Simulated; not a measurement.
Input of the run:

```
crystal:
  lattice:
    - [2.0286926602, 1.1712662535, 6.6235789035]
    - [-2.0286926602, 1.1712662535, 6.6235789035]
    - [0.0, -2.342532507, 6.6235789035]
  atoms:
    - { symbol: Al, position: [0.999734901, 0.999734901, 0.999734901] }
    - { symbol: Ga, position: [0.5001568866, 0.5001568866, 0.5001568866] }
    - { symbol: As, position: [0.1246494072, 0.1246494072, 0.1246494072] }
    - { symbol: As, position: [0.6254598052, 0.6254598052, 0.6254598052] }
basis:
  ecutwfc: 420
kpoints:
  mp_grid: { grid: [12, 12, 12] }
hamiltonian:
  xc: pbe
scf:
  occupations: { method: gaussian, width: 0.01 }
  n_extra_bands: 16
output:
  eigenvalues: true
  optics: { e_range: [0, 14], sigma: 0.1, nscf_kmesh: { grid: [12, 12, 12] } }
checkpoint:
  read: start.run
  write: ck
  compress: false
  write_wavefunctions: false
  write_every: 100000
```

Launched with:
```bash
dft run input.yaml --threads 2 --pin off --max-ram 7168MiB --backend cpu --events-out ev --progress --plain --runs-dir out
```

What does the optical spectrum look like?

The smallest direct gap is 0.68 eV; the absorption coefficient reaches a twentieth of its peak at about 2.1 eV, so absorption builds up slowly above the gap. The most prominent peaks of the absorption coefficient (xx = yy) lie at 4.3 eV (17) and 5.6 eV (18), heights in 10⁵ cm⁻¹. For zz they lie at 4.1 eV (18) and 5.6 eV (18). Two diagonal components agree and the third differs: the response is uniaxial. It absorbs visible light at this level: direct transitions start below the visible range, in the infrared (semilocal gaps are too small, so the true onset lies higher).

Independent particles: no excitons or local fields.

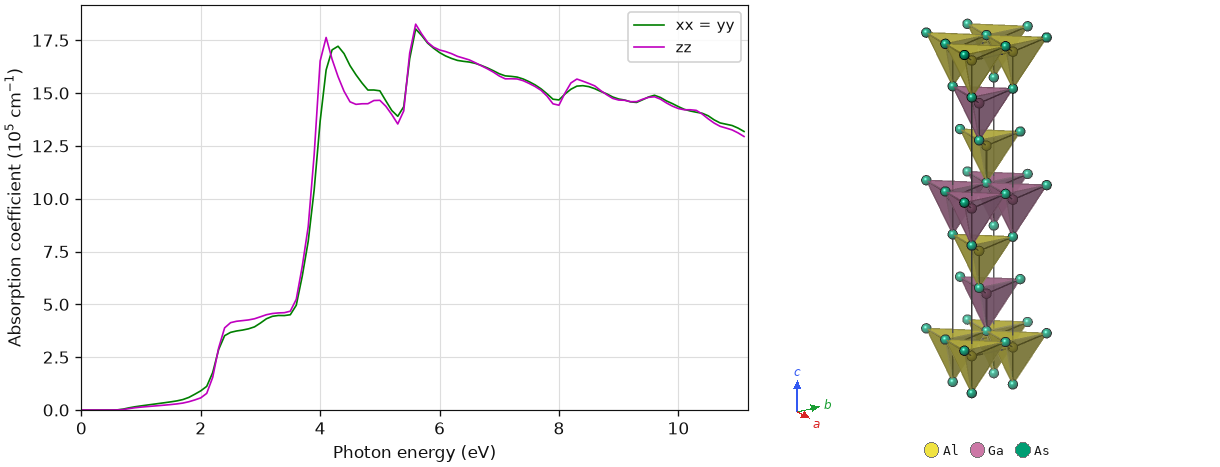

Optical absorption coefficient from interband transitions, 12×12×12 mesh, 0.1 eV broadening. The structure is drawn too.

The PBE single point behind this (4 atoms in its input) needed 2.8 min of wall time on 2 threads of Intel Xeon at 2.7 GHz, with a peak memory of 2.1 GiB. The host was shared, and the program was a development build.
